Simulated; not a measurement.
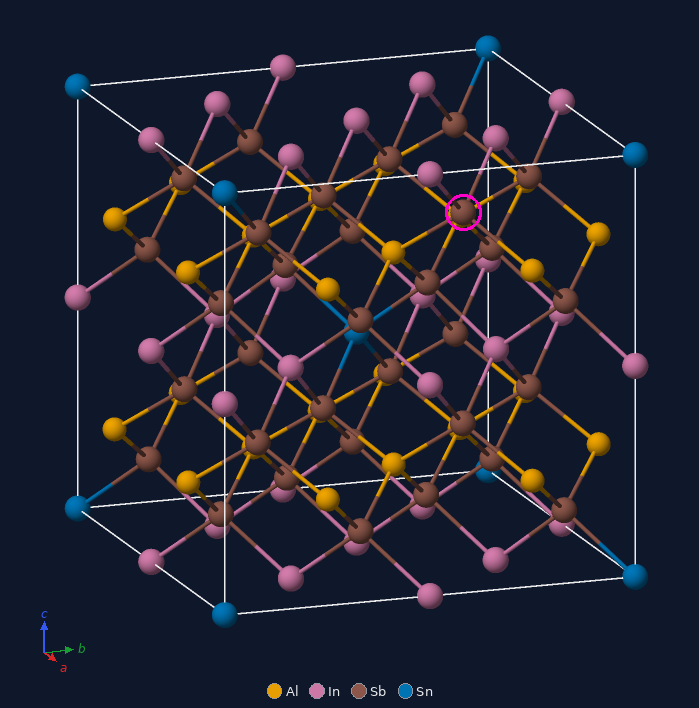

View slightly off an axis, drawn as a ball-and-stick model. The drawn cell (a repeat of the simulation cell) is outlined; an atom on or near a face, edge or corner is repeated at each equivalent position.

Cell dimensions are a = 12.84 Å, b = 12.84 Å, c = 12.86 Å, α = 90.00°, β = 90.00°, γ = 90.00°.

The composition is Al₈In₇SnSb₁₆.

> To which atoms is each Sn bonded?

Four Sb in a tetrahedral arrangement at about 2.9 Å.

> What is the environment of the ringed atom?

It is an antimony atom, bonded to two In and two Al in a tetrahedral arrangement (about 2.8 Å to In, 2.7 Å to Al).

> To which atoms is each In bonded?

Each In has four Sb in a tetrahedral arrangement at about 2.8 Å.

> What kind of network do the bonds form?

The bonds build a three-dimensional framework.

Starting structure: a structure listed in the Materials Project, repeated into a supercell with a point defect put in. The atoms were relaxed in a fixed cell with the program, DFT PBE, scalar-relativistic, plane waves, PAW.

Time and hardware: the PBE relaxation behind this (32 atoms in its input) took 3.9 min of wall time on 4 threads of Intel Xeon Platinum 8488C (Sapphire Rapids), with a peak memory of 4.8 GiB. The host was shared, so the time is rough. The program was a development build.
